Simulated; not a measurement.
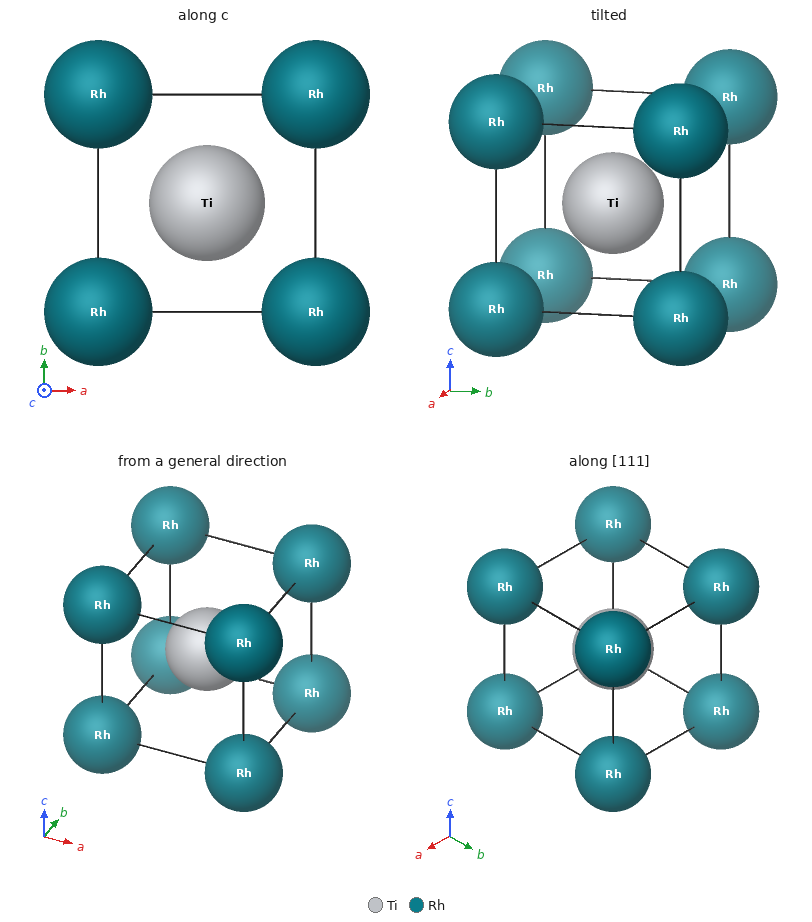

Spheres-only drawing of the structure, looking along the c axis, slightly off an axis, from a general direction and along [111]. The edges of the conventional unit cell are marked.

Question: What is the formula unit?

Answer: TiRh. The cell holds 1 Ti, 1 Rh, counting shared atoms by their share.

Question: Which Bravais lattice does it have?

Answer: Primitive cubic.

Question: Identify the space group.

Answer: Pm-3m (No. 221), with Ti on 1b and Rh on 1a.

Question: Structure type?

Answer: Caesium chloride (CsCl, B2) type.

Origin of the cell: a structure listed in the Materials Project. Earlier steps of the study may have refined or changed the cell and positions. An electronic-structure calculation with the program was run on it.

At this level of theory the cell isn't at rest (stretched, at -13 GPa), so its distances can differ from those at equilibrium, the more so the softer the solid.

Run time: the LDA single point behind this (2 atoms in its input) needed 1.3 s of wall time on one thread (processor not recorded). The program was a development build.
